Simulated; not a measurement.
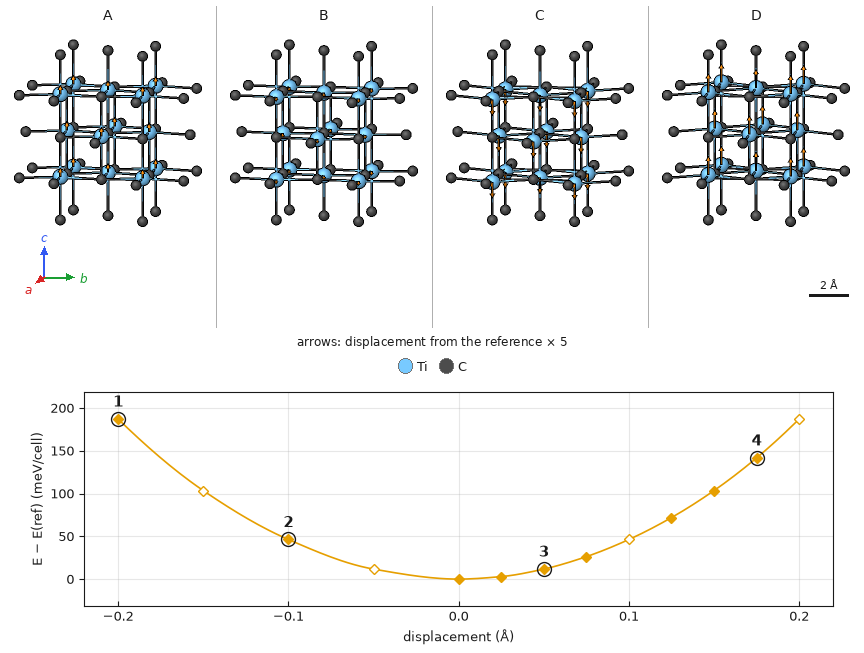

A scan of crystalline TiC (Fm-3m): the whole Ti sublattice is shifted rigidly, towards the nearest copy of atom 2 (C) at 2.164 Å, all else fixed. The frames are shuffled; the numbered points of the plot belong to them. Hollow markers are points alike by symmetry, not computed again. Style: ball-and-stick. Shown: the conventional cell (4 times the calculation's cell), along the a axis, with a slight tilt. Orange arrows: displacements from the reference. Lengths and directions refer to the drawn axes.

Computed with an electronic-structure code, DFT PBEsol, scalar-relativistic, plane waves, PAW. Set-up: plane-wave cutoff 420 eV; k-point mesh 18 × 18 × 18; occupations gaussian; smearing width 0.15 eV; no spin polarisation. Energies (free energies at the smearing named) are counted from the cell as listed in its source, which wasn't relaxed.

Which frame belongs to which numbered point?

Point 1 is frame D (the displacement −0.20 Å, 187.2 meV/cell); 2 is frame A (the displacement −0.10 Å, 46.3 meV/cell); 3 is frame B (the displacement 0.05 Å, 11.7 meV/cell); 4 is frame C (the displacement 0.175 Å, 141.7 meV/cell). Of the computed points the lowest is at the displacement 0.00 Å, 0.0 meV/cell. At the ends of the scan the energy is 187.2 meV/cell (−0.20 Å) and 187.2 meV/cell (0.20 Å). A fit over the points gives a curvature at zero of about 9.4 eV/Å² per cell. The well is symmetric. At the highest point the shortest interatomic distance is 1.96 Å, against 2.16 Å in the reference. The distortion takes the space group from Fm-3m to I4mm.

Time and hardware: 9 of the runs behind this (PBEsol single point; inputs of 2 atoms) needed 4.8 to 34 s of wall time each (median 24 s), on one thread of Arm Neoverse V1 or Intel Xeon at 2.5 GHz (Skylake/Cascade Lake). Launch command: `dft run input.yaml --threads 1 --pin off --max-ram 2560MiB --backend cpu --events-out ev --progress --plain --runs-dir out`. The hosts were shared, and the program was a development build.
